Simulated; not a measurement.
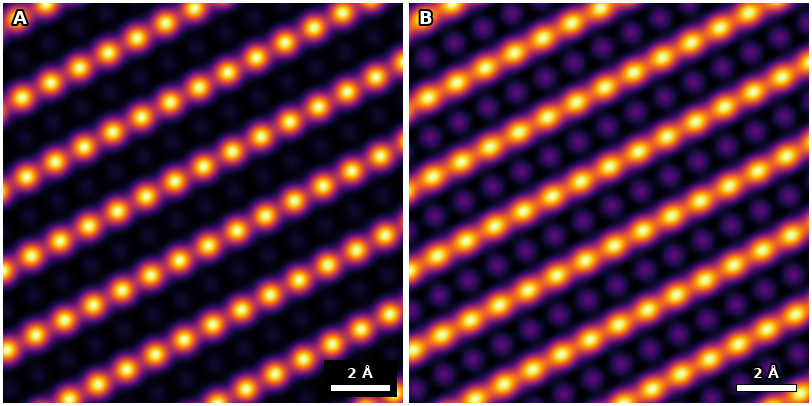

Two simulated images of the same area of ZrO2 (Fm-3m, No. 225) along [210], with a probe of 0.81 Å. One is incoherent Z contrast (Z^1.6 per atom), the other the projected potential of neutral atoms blurred by the probe (iDPC-like, thin sample). Brightness is counted from the darkest point of the image. Atomic positions: the geometry relaxed with DFT PBEsol, scalar-relativistic, plane waves, PAW.

Which panel is which, and how can one tell?

Answer. A is the Z-contrast image and B the potential image. The columns of 2 O per repeat reach about 8 % of the brightest peak (1 Zr) in A but about 25 % in B, mainly since the potential grows much more slowly with atomic number.

Run time: a run of the PBEsol cell relaxation behind this (3 atoms in its input) took 7.5 s (wall time) on one thread of Arm Neoverse N1, with a peak memory of 0.29 GiB. The host was shared, so the time is rough. The program was a development build.
